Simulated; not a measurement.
**Al: density, localisation and related maps**

```xyz
4
Lattice="0.0000 0.0000 -3.1824 -3.1665 -3.1665 0.0000 -3.1983 3.1983 0.0000" Properties=species:S:1:pos:R:3 pbc="T T T"
Al   -1.5833   -1.5833   -1.5912
Al   -3.1824    0.0159    0.0000
Al   -1.5992    1.5992   -1.5912
Al    0.0000    0.0000    0.0000
```

Space group Fmmm; a cell that goes back to a database of computed crystals (as listed there, or changed since), not necessarily the ambient phase; computed pressure about 3 GPa in this cell.

The calculation used Kohn-Sham DFT of a periodic cell, PBEsol, built-in PAW.

The density is the valence pseudo-density of a PAW calculation; it isn't the true density close to the nuclei.

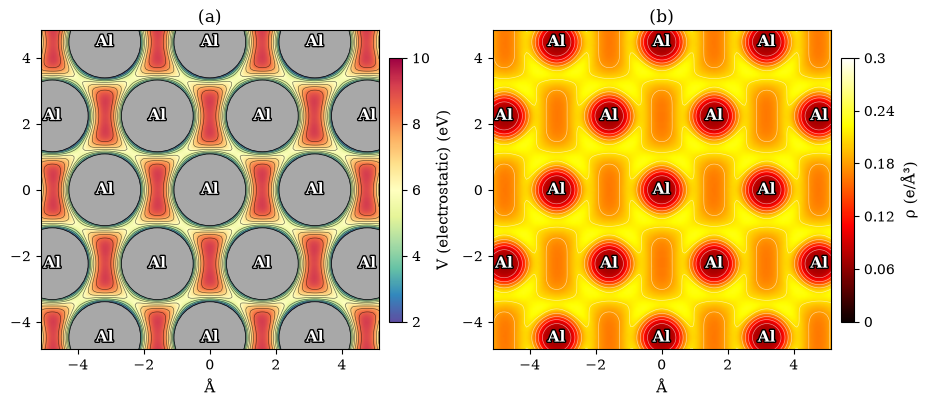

Figure 1. (a) electrostatic potential (local pseudopotential plus Hartree) felt by an electron; (b) valence charge density (pseudo) on the (001) plane of the conventional cell. Grey discs cover the atomic cores in the potential map.

### Describe what can be read from this map.

The section cuts through Al sites. Al–Al (2.75 Å): ρ at the midpoint is about 0.22 e/Å³. Between the atoms the lowest density in this plane is 0.16 e/Å³. Outside the cores the potential energy rises away from the atoms and is highest about 1.7 Å from the nearest atoms; its zero is arbitrary.

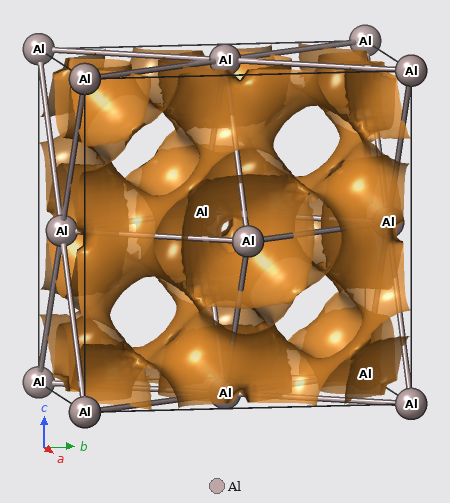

Figure 2. Isosurface of the electron localisation function at 0.55 (orange), seen slightly off an axis. Only the valence region is drawn (cores and ρ < 0.01 e/Å³ removed). Sticks mark near contacts.

### What do the ELF domains correspond to?

The surface consists of one network that runs through the whole crystal, counted in one cell of 4 atoms. Any copies at cell faces, edges or corners count once. There are no localised bonds or lone pairs at this value.


Al–Al (2.75 Å): the ELF peaks at about 0.65 between the atoms.

### Does the calculation give a band gap?

It is metallic or semimetallic at this level of theory: no gap opens.

Run time: the PBEsol band structure behind this took 1.2 s on 2 threads of Arm Neoverse V2, with a peak memory of 0.25 GiB. Command: `dft run input.yaml --threads 2 --pin off --max-ram 5632MiB --backend cpu --events-out ev --progress --plain --runs-dir out`. The host was shared, so the time is rough. The program was a development build.
